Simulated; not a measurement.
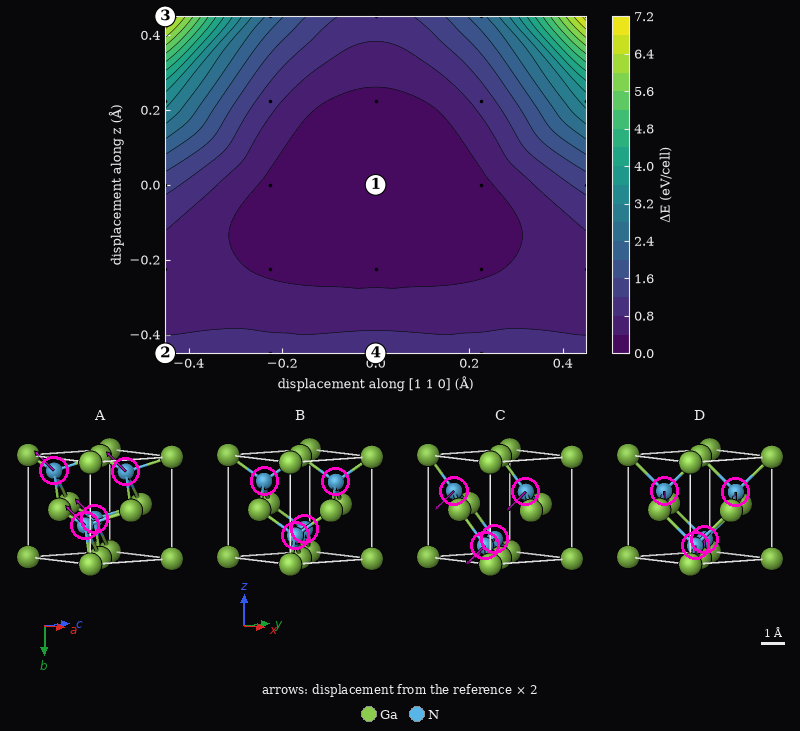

Energy scan for a crystal of GaN (F-43m), in which the N atom (one in each cell of 2 atoms) is moved over the plane of the Cartesian directions [1 1 0] and z, all else fixed. The map is interpolated between the computed points (dots). The frames are shuffled; each belongs to one numbered point. Style: ball-and-stick. Shown: the conventional cell (4 times the calculation's cell), nearly along the normal of the scanned plane. The ringed atoms are those of the scanned coordinates. Purple arrows: displacements from the reference. Lengths and directions refer to the drawn axes.

All numbers below come from DFT PBE, scalar-relativistic, plane waves, PAW. Settings: plane-wave cutoff 420 eV; k-point mesh 10 × 10 × 10; occupations gaussian; smearing width 0.05 eV; no spin polarisation. Energies (free energies at the smearing named) are counted from the relaxed crystal.

> Which frame belongs to which numbered point?

Point 1 is frame B, at (0.000, 0.000) and 0.00 eV/cell; 2 is frame C, at (−0.450, −0.450) and 0.85 eV/cell; 3 is frame A, at (−0.450, 0.450) and 6.98 eV/cell; 4 is frame D, at (0.000, −0.450) and 1.02 eV/cell. In pairs of (displacement along [1 1 0] (Å); displacement along z (Å)): the lowest computed point lies at (0.000, 0.000) (0.00 eV/cell), the highest at (−0.450, 0.450), (0.450, 0.450) (6.98 eV/cell).

Cost: 13 of the runs behind this (PBE single point; inputs of 2 atoms) took 0.84 to 5.5 s of wall time each (median 3.9 s), on 1 to 2 threads of Arm Neoverse V2 or Intel Xeon 6975P-C (Granite Rapids). Launch command of the longest: `dft run input.yaml --threads 2 --pin off --max-ram 5120MiB --backend cpu --events-out ev --progress --plain --runs-dir out`. The hosts were shared, so the times are rough. The program was a development build.
